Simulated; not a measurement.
## AlNi: 5 runs along one coordinate

System: AlNi (C2/m, 2 atoms in the cell).
Method: Kohn-Sham DFT of a periodic cell, PBE, built-in PAW, spin-polarised.

The 5 runs differ only in the geometry, by an even scaling of the cell at fixed fractional positions. The structure derives from a Materials Project entry.

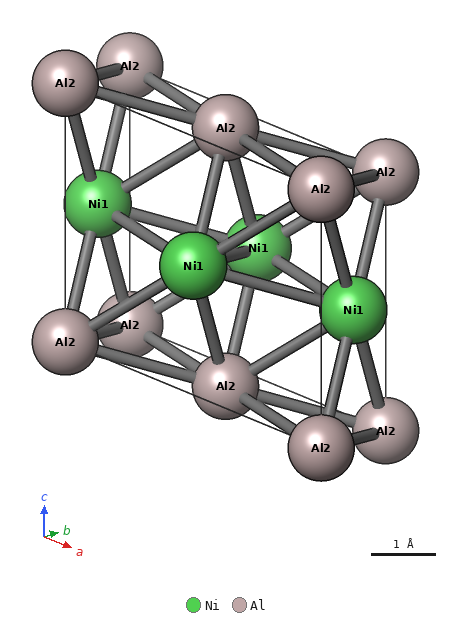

Figure 1. The structure of run 3 (ball-and-stick view of the cell 2 times as large as that of the calculation, set on its symmetry axes, seen slightly off an axis; atoms are numbered from 1 in the order of the input).

### Input of run 3
```yaml
crystal:
  lattice:
    - [2.300681, -1.39468, 0.0]
    - [2.300681, 1.39468, 0.0]
    - [-1.356451, 0.0, 3.880838]
  atoms:
    - { symbol: Ni, position: [0.5, 0.5, 0.5], spin: 1.0 }
    - { symbol: Al, position: [0.0, 0.0, 0.0] }
hamiltonian:
  xc: pbe
  pseudopotentials: { kind: paw }
magnetization:
  spin_polarized: true
kpoints:
  mp_grid: { grid: [11, 11, 7] }
scf:
  occupations: { method: fermi_dirac, width: 0.05 }
output:
  forces: true
  stress: true
  eigenvalues: true
```

Command:
```bash
dft run input.yaml --threads 2 --pin off --max-ram 5120MiB --backend cpu --events-out ev --progress --plain --runs-dir out
```

Lattice vectors (Å) and fractional positions of run 3:
```
   2.300681   -1.394680    0.000000
   2.300681    1.394680    0.000000
  -1.356451    0.000000    3.880838
Ni  0.500000  0.500000  0.500000
Al  0.000000  0.000000  0.000000
```

Run 4 differs from it as follows:
```diff
-    - [2.300681, -1.39468, 0.0]
-    - [2.300681, 1.39468, 0.0]
-    - [-1.356451, 0.0, 3.880838]
+    - [2.3159177421, -1.4039165606, 0.0]
+    - [2.3159177421, 1.4039165606, 0.0]
+    - [-1.365434381, 0.0, 3.9065396629]
```

### Results, with one run withheld

```tsv
run	volume per atom (Å³)	free energy per atom, from the lowest run given (meV)	pressure (GPa)
1	11.954	16.15	8.72
2	12.203	5.44	5.14
3	12.452	0.00	1.92
4	12.702	?	?
5	13.200	10.29	−5.91
```

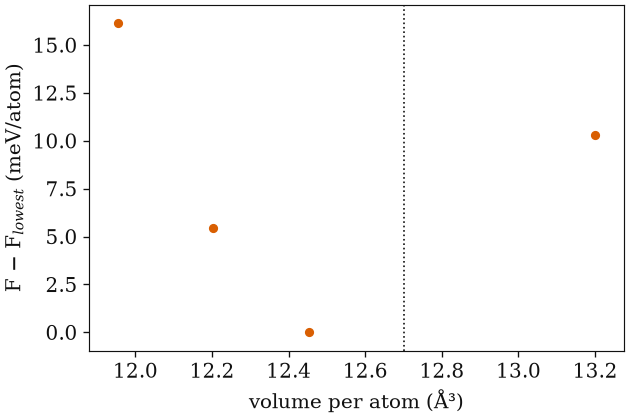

Figure 2. Free energy per atom of the runs given; the dotted line marks run 4.

Fit the runs given and predict run 4.

A quadratic polynomial in V^(−2/3) (the Birch–Murnaghan form), fitted to the 4 runs given, misses them by at most 0.01 meV per atom. With x = V^(−2/3) − 0.18628 Å⁻², it reads F = 0.1674 + 1321.9 x + 3.7574e+05 x² (meV per atom). At run 4 it gives −0.74 meV per atom, and the run itself gives −0.69. The slope of the fit gives a pressure −dF/dV of −0.96 GPa there, and the run prints −0.97 GPa. The fit has its minimum at 12.616 Å³ per atom, where V d²F/dV² gives 144 GPa. Cell shape and fractional positions are held, so this is the stiffness under even scaling; the relaxed bulk modulus wasn't computed.

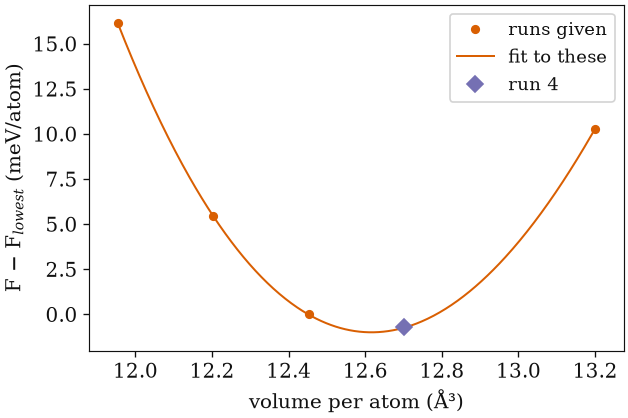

Figure 3. The fit and the withheld run.

### Output, shortened to warnings, some set-up lines, iterations and results (run 4)
```
WARN: the starting moments were not kept: the SCF closed with an absolute magnetisation of 3.4e-7 μB, where they sum to 1 μB in size (1 site). That is at most 0.1 of that sum. Measured as dr2_m measures the in/out step, that magnetisation stands 5.0e-14 eV from none, at or under the dr2_threshold of 1.0e-7 eV: it is no larger than a step whose dr2_m would equal this threshold. The system may hold …
Basis set: ecut = 420 eV, 507 PW (Γ), exchange–correlation on 40×40×60 points (8 copies of the dense FFT grid, shifted against one another)
Symmetry: 4 space group operations
k-points: 234 of 847
Initial density: superposition of atomic densities (chi_scale 0.1, normalization cell)
[...]
SCF iter   1: F=—  HF=-6376.978034 eV  |F-HF|=—  |Δ(HF+E_count)|=         —  Δρ=8.99e-2 (↑8.99e-2 ↓5.27e-2)  dr2=4.19e-1  dr2_m=1.11e0  M=0.199 μB ∫|m|=0.267 μB  β_m=0.30  …
SCF iter   2: F=—  HF=-6376.942940 eV  |F-HF|=—  |Δ(HF+E_count)|=   3.51e-2  Δρ=7.73e-2 (↑4.30e-2 ↓7.73e-2)  dr2=4.15e-1  dr2_m=8.04e-1  M=0.112 μB ∫|m|=0.155 μB  β_m=0.60  …
SCF iter   3: F=—  HF=-6377.957720 eV  |F-HF|=—  |Δ(HF+E_count)|=    1.01e0  Δρ=5.18e-2 (↑5.18e-2 ↓1.09e-2)  dr2=3.61e-1  dr2_m=2.06e-1  M=0.066 μB ∫|m|=0.105 μB  β_m=0.67  …
SCF iter   4: F=—  HF=-6378.045763 eV  |F-HF|=—  |Δ(HF+E_count)|=   8.80e-2  Δρ=1.01e-2 (↑1.01e-2 ↓4.44e-3)  dr2=4.28e-2  dr2_m=2.54e-3  M=-0.005 μB ∫|m|=0.005 μB  β_m=0.70  …
SCF iter   5: F=—  HF=-6378.041280 eV  |F-HF|=—  |Δ(HF+E_count)|=   4.48e-3  Δρ=6.76e-3 (↑4.54e-3 ↓6.76e-3)  dr2=2.11e-2  dr2_m=3.03e-4  M=0.001 μB ∫|m|=0.007 μB  β_m=0.71  …
SCF iter   6: F=—  HF=-6378.039731 eV  |F-HF|=—  |Δ(HF+E_count)|=   1.55e-3  Δρ=2.37e-3 (↑5.09e-4 ↓2.37e-3)  dr2=7.93e-4  dr2_m=4.69e-4  M=0.001 μB ∫|m|=0.005 μB  β_m=0.66  …
SCF iter   7: F=—  HF=-6378.040030 eV  |F-HF|=—  |Δ(HF+E_count)|=   2.99e-4  Δρ=5.78e-4 (↑5.78e-4 ↓4.00e-4)  dr2=1.01e-5  dr2_m=5.31e-5  M=0.000 μB ∫|m|=0.002 μB  β_m=0.83  …
SCF iter   8: F=—  HF=-6378.040029 eV  |F-HF|=—  |Δ(HF+E_count)|=   9.97e-7  Δρ=8.13e-5 (↑8.02e-5 ↓8.13e-5)  dr2=5.72e-8  dr2_m=1.46e-6  M=-0.000 μB ∫|m|=0.001 μB  β_m=0.91  …
SCF iter   9: F=—  HF=-6378.040029 eV  |F-HF|=—  |Δ(HF+E_count)|=   1.62e-7  Δρ=1.83e-5 (↑1.79e-5 ↓1.83e-5)  dr2=2.39e-7  dr2_m=5.17e-9  M=-0.000 μB ∫|m|=0.000 μB  β_m=0.95  …
SCF iter  10: F=—  HF=-6378.040029 eV  |F-HF|=—  |Δ(HF+E_count)|=   3.09e-8  Δρ=6.23e-6 (↑5.82e-6 ↓6.23e-6)  dr2=2.75e-8  dr2_m=3.00e-10  M=-0.000 μB ∫|m|=0.000 μB  β_m=0.97  …
SCF iter  11: F=—  HF=-6378.040029 eV  |F-HF|=—  |Δ(HF+E_count)|=   3.14e-9  Δρ=5.66e-7 (↑5.66e-7 ↓4.35e-7)  dr2=1.90e-10  dr2_m=2.82e-12  M=-0.000 μB ∫|m|=0.000 μB  β_m=0.97 …
SCF iter  12: F=-6378.040029 eV  HF=-6378.040029 eV  |F-HF|=3.64e-12  |Δ(HF+E_count)|=  3.00e-11  Δρ=6.09e-8 (↑4.15e-8 ↓6.09e-8)  dr2=1.72e-12  dr2_m=7.49e-14  M=-0.000 μB …
SCF 1 converged in 12 iterations: F = -6378.040029 eV  dr2 = 1.72e-12
WARN: the starting moments were not kept: the SCF closed with an absolute magnetisation of 3.4e-7 μB, where they sum to 1 μB in size (1 site). That is at most 0.1 of that sum. Measured as dr2_m measures the in/out step, that magnetisation stands 5.0e-14 eV from none, at or under the dr2_threshold …
SCF converged after 12 iterations
Magnetization: -0.0000 μB (10.5000 up, 10.5000 down)
Absolute magnetization: 0.0000 μB (∫|ρ↑−ρ↓|, with the PAW one-centre terms)
Spin contamination: 0.0000 ħ² per cell (⟨S²⟩ above its minimum at these occupations)
Per-site moments (μB) at R_I (Å): [(7.454926744085449e-8, 1.0314436510449974), (-5.394667283362954e-8, 1.0314436510449974)]
Free energy (F): -6378.040029 eV
Harris-Foulkes:  -6378.040029 eV  (|F-HF|=3.64e-12)
Internal energy: -6378.032403 eV  (E = F + TS)
E sigma→0 (E₀):  -6378.036216 eV
Entropy (-TS):   -0.007626 eV (-3.813 meV/atom)
Fermi energy:    12.820482 eV
--- Per-component energies (eV) ---
  E_band       = -353.975485
  E_kinetic    = 308.683873
  E_local      = -4717.656618  (includes V_loc(G=0)·N_el)
  E_nonlocal   = 648.087945
  E_hartree    = 2040.430561
  E_xc         = -125.302666
  E_vxc        = -139.291164  (∫ρ·V_xc dr)
  E_paw        = -2100.189563  (= ΣΔE_a)
  E_vpaw       = -534.661050  (= ΣTr[D̂ρ^β])
[...]
```

The program warns: starting moments were lost or changed.

Timing: 5 timed runs behind this (PBE single point; inputs of 2 atoms) took 6 to 6.5 s of wall time each (median 6.3 s), on 2 threads of Arm Neoverse V2. The hosts were shared with other jobs. The program was a development build.
